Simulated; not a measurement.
# Mg$_{3}$BiSb: what the electrons do

Space group P3m1. No gap opens at this level; semilocal functionals can close small gaps. The cell comes from a database of computed structures, not from a measurement.

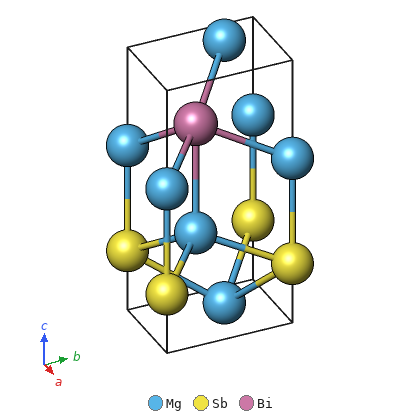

The conventional cell.

Input file:

```
crystal:
  lattice:
    - [4.6643404625, 0.0, 0.0]
    - [-2.3321702313, 4.0394373324, 0.0]
    - [0.0, 0.0, 7.360345]
  atoms:
    - { symbol: Mg, position: [0.0, 0.0, 0.004493] }
    - { symbol: Mg, position: [0.33333333, 0.66666667, 0.364936] }
    - { symbol: Mg, position: [0.66666667, 0.33333333, 0.625856] }
    - { symbol: Sb, position: [0.66666667, 0.33333333, 0.22507] }
    - { symbol: Bi, position: [0.33333333, 0.66666667, 0.779645] }
basis:
  ecutwfc: 420
  fft_grid_basis: typed
kpoints:
  mp_grid: { grid: [9, 9, 6] }
hamiltonian:
  xc: pbesol
scf:
  occupations: { method: gaussian, width: 0.05 }
output:
  forces: true
  stress: true
  eigenvalues: true
  bader: true
  write_density: true
  volumetric_format: npy
  elf: true
```

Launched as:

```sh
dft run input.yaml --threads 2 --pin off --max-ram 4096MiB --backend cpu --events-out ev --progress --plain --runs-dir out
```

The picture shows the conventional cell (a = 4.66 Å, b = 4.66 Å, c = 7.36 Å, α = 90.00°, β = 90.00°, γ = 120.00°).

These are results of DFT PBEsol, scalar-relativistic, plane waves, PAW, not measurements.

Core electrons are frozen (PAW), so the maps are meaningful between the atoms, not at the nuclei.

### 1. Bonding charge

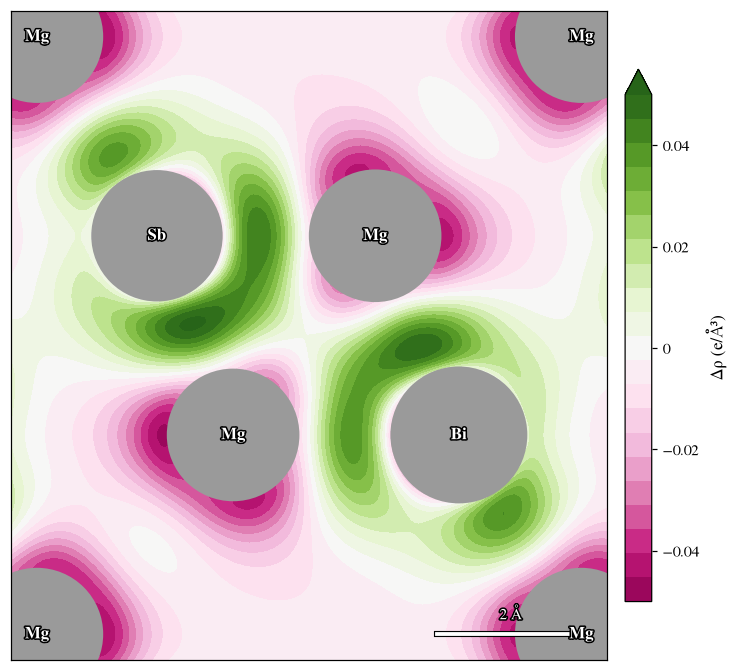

Bonding charge density, ρ(crystal) − Σ ρ(neutral atoms): a map on the (110) plane of the conventional cell, with grey discs over the atomic cores. Cores are masked to 0.9 Å (Mg), 0.9 Å (Sb) and 0.9 Å (Bi).

Read the map: where is density gained and where lost?

Answer. Mg–Sb (2.88 Å): Δρ is +0.05 e/Å³ at the midpoint.
Bi–Mg (2.92 Å): Δρ is +0.05 e/Å³ at the midpoint.
Mg–Mg (3.31 Å): Δρ is about zero at the midpoint.
Over the whole cell, outside the masked cores, the largest gain, 0.05 e/Å³, lies 1.3 Å from an antimony nucleus and 1.6 Å from a magnesium one, and the largest loss, 0.04 e/Å³, lies 1.0 Å from a magnesium nucleus.
In all about 0.21 e an atom is rearranged against the free atoms.
Bader charges: Mg +1.45, Sb −2.22 and Bi −2.12 e.

### 2. Moving an atom

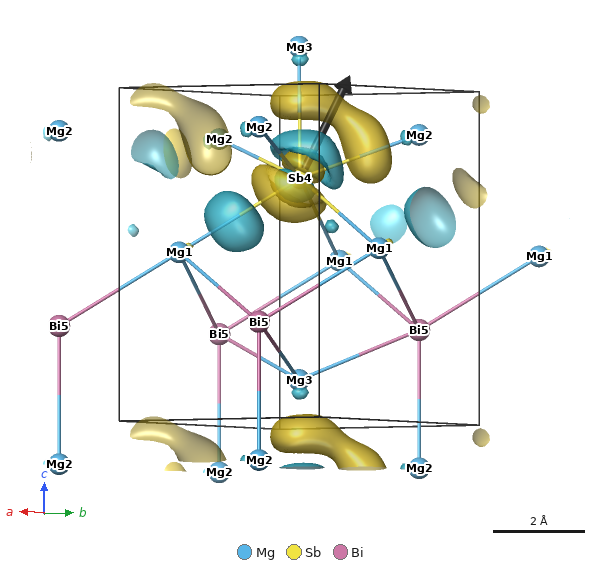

Sb4 was moved by 0.05 Å roughly along [−1 0 1] in the axes of the cell drawn (arrow, not to scale). Change of the density less the rigid motion of the neutral atom's own density: yellow surfaces at +0.002 and cyan ones at −0.002 e/Å³, in the cell of the calculation (origin moved) seen at an oblique angle.

How do the electrons respond beyond following the atom?

Answer. About 0.04 e is rearranged in the cell. Outside the cores the largest gain lies at the edge of the masked core of Sb, and the largest loss lies there too, on other sides.

What restoring force does the calculation give for this move?

Answer. The force on it changes by 0.19 eV/Å along the move, against it: a stiffness of about 3.8 eV/Å² for this sublattice shift.

### 3. Taking out a sublattice

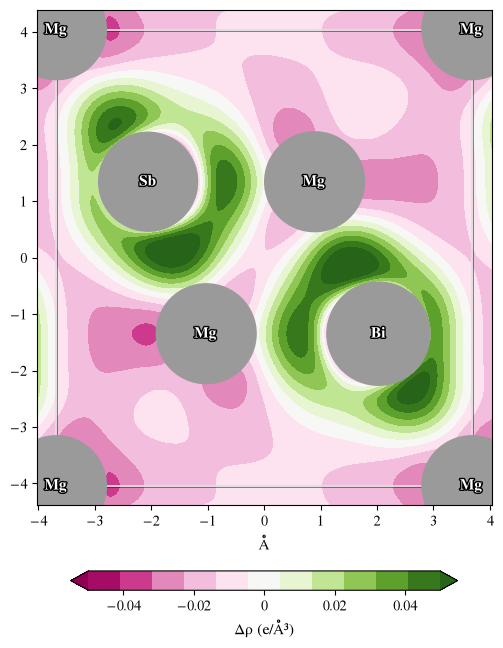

Density of the crystal less the densities of its Mg sublattice and of the rest (Sb and Bi), each computed alone with the atoms in place (the rest with spin, the Mg sublattice without): a map on the (110) plane of the conventional cell, with grey discs over the atomic cores. Cores are masked to 0.9 Å (Mg), 0.9 Å (Sb) and 0.9 Å (Bi).

How does charge move when the Mg sublattice is put in?

Answer. Over the whole cell, outside the masked cores, the largest gain, 0.06 e/Å³, lies 1.3 Å from a bismuth nucleus and 1.6 Å from a magnesium one, and the largest loss, 0.03 e/Å³, lies 1.0 Å from a magnesium nucleus.
- About 0.4 e is rearranged for each Mg atom.
- By Bader's partition Mg carries +1.45 e, so it gives electrons to the rest.

What is E(crystal) − E(Mg sublattice) − E(rest) for each Mg atom?

Answer. E(crystal) − E(Mg sublattice) − E(rest) is −2.8 eV for each Mg atom (negative: bound). The references are the frozen sublattices, not the elements, so this isn't a formation energy. A moment in a sublattice run without spin would make it less negative.

### 4. Putting it together

Charge passes from Mg (Pauling electronegativity 1.31, the largest loss an atom) to Sb (2.05, the largest gain), the direction that the scale predicts.

Run times: 48 s (base cell), 82 s (moved atom), 52 s (the rest) and 19 s (sublattice Mg), on 2 threads of AMD EPYC 7R43 64-Core Processor (Zen 3), with other jobs on the host.
